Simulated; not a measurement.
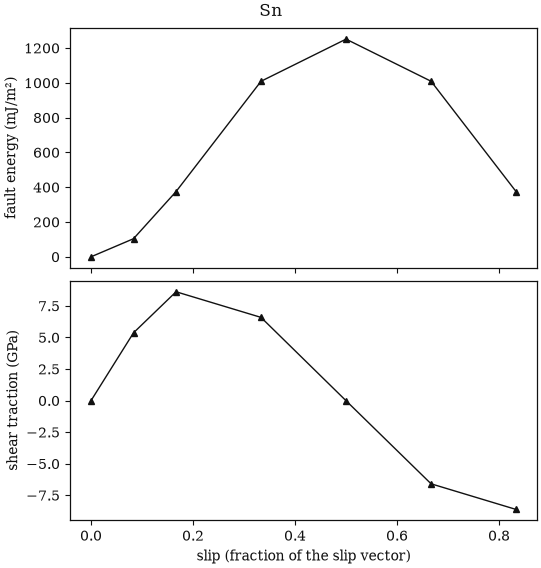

Figure. Fault energy and shear traction against slip for Sn, space group I4_1/amd (No. 141).

The points at slip 0.6667 and 0.8333 follow from computed ones by symmetry.

The highest fault energy among the points, the barrier to rigid slip along this vector, is 1250 mJ/m² at slip 0.5; no local minimum, hence no metastable fault, shows among the points. The shear traction goes from 0.00 GPa at slip 0.0000 to −8.62 GPa at 0.8333, not monotonically, with a high of 8.62 GPa at 0.1667.

Method: rigid slide of a crystal across a plane by tilting cell vector c, one fault a cell, unrelaxed, by plane-wave density functional theory with PAW datasets, free energies less that of the undisturbed cell; scalar-relativistic. Level: PBE, no spin polarisation.

- wave cutoff: 420 eV
- k mesh: 19×14×4
- occupations: Gaussian
- smearing width: 0.15 eV
- k shift: (0, 0, 0) (mesh steps)
- start: relaxed
- height of the cut: 0 (fraction of cell vector c)
- slip vector: (1, -1) (multiples of cell vectors a and b)

The given structure:
```xyz
8
Lattice="0.0000 0.0000 -3.2327 -2.9643 -2.9643 -1.6163 -11.8573 11.8573 0.0000" Properties=species:S:1:pos:R:3 pbc="T T T"
Sn   -5.1876    2.2232   -2.4245
Sn   -2.2232   -0.7411   -4.0409
Sn  -11.1162    8.1519   -2.4245
Sn   -8.1519    5.1876   -4.0409
Sn   -5.1876    5.1876    0.0000
Sn   -2.2232    2.2232   -1.6163
Sn  -11.1162   11.1162    0.0000
Sn   -8.1519    8.1519   -1.6163
```

Run times: 5 of the runs behind this (PBE single point; inputs of 8 atoms) took 2.5 to 4.6 min of wall time each (median 3.4 min), on 2 threads of Arm Neoverse V1. Launch command: `dft run input.yaml --threads 2 --pin off --max-ram 5120MiB --backend cpu --events-out ev --progress --plain --runs-dir out`. The hosts were shared with other jobs. The program was a development build.
